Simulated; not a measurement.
# Calculations on ZnS

## 1. Scan

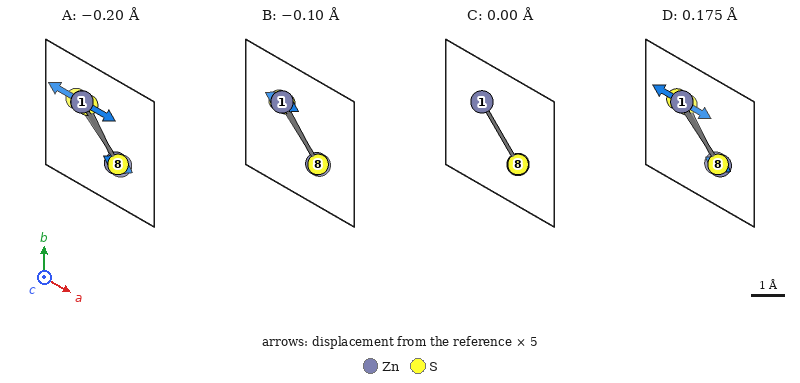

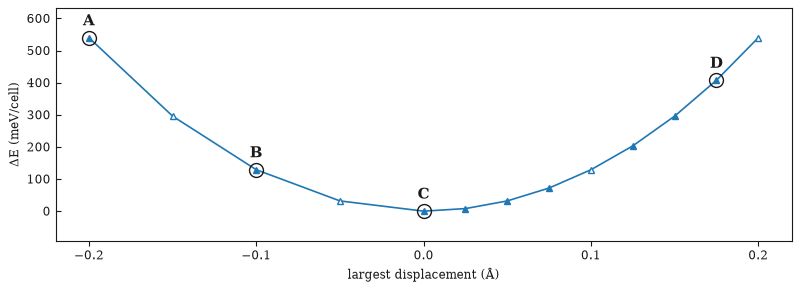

Energy scan for crystalline ZnS (P6_3mc), in which a normal mode of wave vector (0, 0, 1/2) of the primitive cell, folded into a doubled cell, (one arbitrary combination within a set of 4 degenerate modes) is frozen in with the cell fixed, the amplitude being the largest displacement of an atom. The lettered frames are marked on the plot. Hollow markers are points alike by symmetry, not computed again. A ball-and-stick model of the cell of the calculation, repeated 1 × 1 × 1 with one cell outlined, seen along the c axis. Blue arrows: displacements from the reference.

Theory: DFT r2SCAN, scalar-relativistic, plane waves, PAW. Settings: plane-wave cutoff 500 eV; k-point mesh 6 × 6 × 2; occupations gaussian; smearing width 0.05 eV; no spin polarisation. Energies (free energies at the smearing named) are counted from the relaxed crystal.

Question: Describe the profile.

Answer: The harmonic wavenumber of the mode is 278 cm⁻¹, a stable vibration. Of the computed points the lowest is at the amplitude 0.00 Å, 0 meV/cell. The well is symmetric. At the highest point the shortest interatomic distance is 2.11 Å, against 2.33 Å in the reference.

## 2. Scan

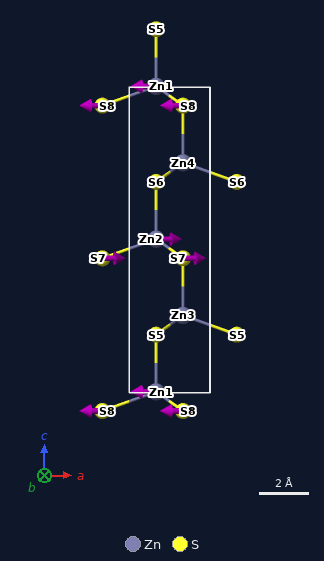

Crystalline ZnS (P6_3mc): a normal mode of wave vector (0, 0, 1/2) of the primitive cell, folded into a doubled cell, (one arbitrary combination within a set of 4 degenerate modes) is frozen in with the cell fixed, the amplitude being the largest displacement of an atom. The picture shows the reference cell. The purple arrows give the direction of positive displacement. Style: ball-and-stick. Shown: the cell of the calculation, repeated 1 × 1 × 1 with one cell outlined, along the b axis.

Computed with DFT r2SCAN, scalar-relativistic, plane waves, PAW. Set-up: plane-wave cutoff 500 eV; k-point mesh 6 × 6 × 2; occupations gaussian; smearing width 0.05 eV; no spin polarisation. Energies (free energies at the smearing named) are counted from the relaxed crystal.

Input
```yaml
crystal:
  lattice:
    - [3.8067217473, 0.0, 0.0]
    - [-1.9033608736, 3.2967177383, 0.0]
    - [0.0, 0.0, 12.4914703042]
  atoms:
    - { symbol: Zn, position: [0.3333333333, 0.6666666667, 0.0026940355] }
    - { symbol: Zn, position: [0.3333333333, 0.6666666667, 0.5026940355] }
    - { symbol: Zn, position: [0.6666666667, 0.3333333333, 0.2526940355] }
    - { symbol: Zn, position: [0.6666666667, 0.3333333333, 0.7526940355] }
    - { symbol: S, position: [0.3333333333, 0.6666666667, 0.1898059645] }
    - { symbol: S, position: [0.3333333333, 0.6666666667, 0.6898059645] }
    - { symbol: S, position: [0.6666666667, 0.3333333333, 0.4398059645] }
    - { symbol: S, position: [0.6666666667, 0.3333333333, 0.9398059645] }
basis:
  ecutwfc: 500
kpoints:
  mp_grid: { grid: [6, 6, 2] }
hamiltonian:
  xc: r2scan
scf:
  occupations: { method: gaussian, width: 0.05 }
output:
  forces: true
  stress: true
  eigenvalues: true
  write_density: true
  write_potential: true
  elf: true
  volumetric_format: npy
```

Run as
```bash
dft run input.yaml --threads 2 --pin off --max-ram 5120MiB --backend cpu --events-out ev --progress --plain --runs-dir out
```

What energies does the calculation give (the amplitude: −0.200, −0.150, −0.100, −0.050, 0.000, 0.025, 0.050, 0.075, 0.100, 0.125, 0.150, 0.175, 0.200 Å)?

Answer.
```tsv
largest displacement (Å)	E − E(ref) (meV/cell)
−0.200	45.0
−0.150	25.2
−0.100	11.2
−0.050	2.8
0.000	0.0
0.025	0.7
0.050	2.8
0.075	6.3
0.100	11.2
0.125	17.5
0.150	25.2
0.175	34.4
0.200	45.0
```

Points that are alike by symmetry were computed once.

The harmonic wavenumber of the mode is 58 cm⁻¹, a stable vibration. Of the computed points the lowest is at the amplitude 0.00 Å, 0.0 meV/cell. At the ends of the scan the energy is 45.0 meV/cell (−0.20 Å) and 45.0 meV/cell (0.20 Å). The well is symmetric.

## 3. Energy map

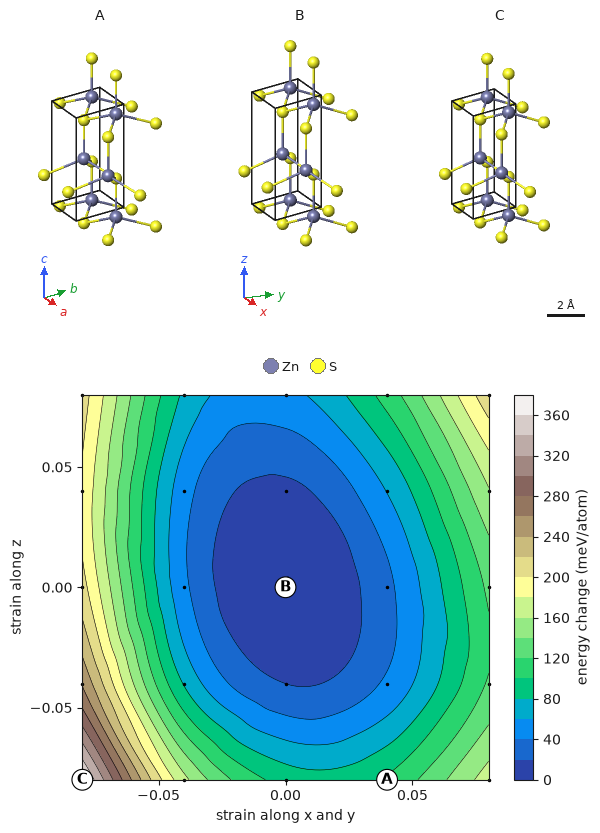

Solid ZnS (P6_3mc): the cell is strained equally along x and y and separately along z, with the atoms kept at their fractional coordinates. x, y and z are the Cartesian axes of the input. The map is interpolated between the computed points (dots). The lettered frames are marked on it. Style: ball-and-stick. Shown: the cell of the calculation, repeated 2 × 1 × 1 with one cell outlined, slightly off an axis.

The calculation used DFT r2SCAN, scalar-relativistic, plane waves, PAW. Settings: plane-wave cutoff 500 eV; k-point mesh 6 × 6 × 4; occupations gaussian; smearing width 0.05 eV; no spin polarisation. Energies (free energies at the smearing named) are counted from the relaxed crystal.

Question: What does the map show?

Answer: In pairs of (strain along x and y; strain along z): the lowest computed point lies at (0.000, 0.000) (0 meV/atom), the highest at (−0.080, −0.080) (364 meV/atom). The valley is tilted: raising the in-plane strain is made harder by raising the strain along z. Over the ranges scanned the energy rises more along the first axis, the in-plane strain. The pressure runs from −11.0 GPa at (0.080, 0.080) to 33.7 GPa at (−0.080, −0.080). The frames lie at A (0.040, −0.080): 103 meV/atom, B (0.000, 0.000): 0 meV/atom, C (−0.080, −0.080): 364 meV/atom.

Wall-clock times, where recorded: r2SCAN single point (41 runs, 4 to 8 atoms), 4.1 to 32 s each; r2SCAN phonon run, 1.9 min. They ran on 2 threads of Arm Neoverse V2. The times give a sense of scale, and aren't a controlled comparison. The hosts were shared with other jobs. The program was a development build.
